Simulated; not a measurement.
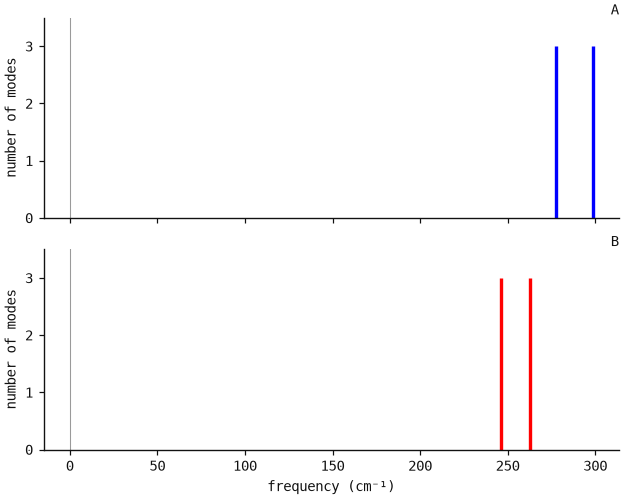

The figure compares two calculations of the zone-centre optical phonon frequencies (the three acoustic modes are left out). The first is for Al₂Cu, space group Fm-3m (No. 225).

Cell as given: a = 4.027 Å, b = 4.027 Å, c = 4.027 Å, α = 120.00°, β = 120.00°, γ = 90.00°; 3 atoms.

Calculation: harmonic phonon frequencies at the zone centre with atoms at rest in the given cell, without the long-range term of polar modes, the three translations left out, imaginary frequencies are negative; plane waves with PAW datasets, Γ-centred k mesh. Level: PBE, no spin polarisation.

wave cutoff 420 eV; k mesh 14×14×14; occupations Fermi–Dirac; smearing width 0.15 eV; pressure 5 GPa; phonon method linear response.

In the second, the cell is expanded by 6.9 % in volume, to 16.46 Å³/atom.

Which of A and B is the second calculation, and what did the change do?

B. The highest mode falls from 298.5 to 262.5 cm⁻¹ (−12 %) and the lowest optical mode falls from 277.5 to 246.1 cm⁻¹ (−11 %). The shift of the highest mode amounts to a Grüneisen parameter of 1.93.

For both, limits of the calculation: metal sensitive to the k mesh.

Cost: of two timed runs behind this (PBE phonon), the shorter took 54 s of wall time and the longer 59 s, on one thread of AMD EPYC 7R43 (Zen 3). Launch command: `dft run input.yaml --threads 1 --pin off --max-ram 3072MiB --backend cpu --events-out ev --progress --plain --runs-dir out`. The hosts were shared, so the times are rough. The program was a development build.
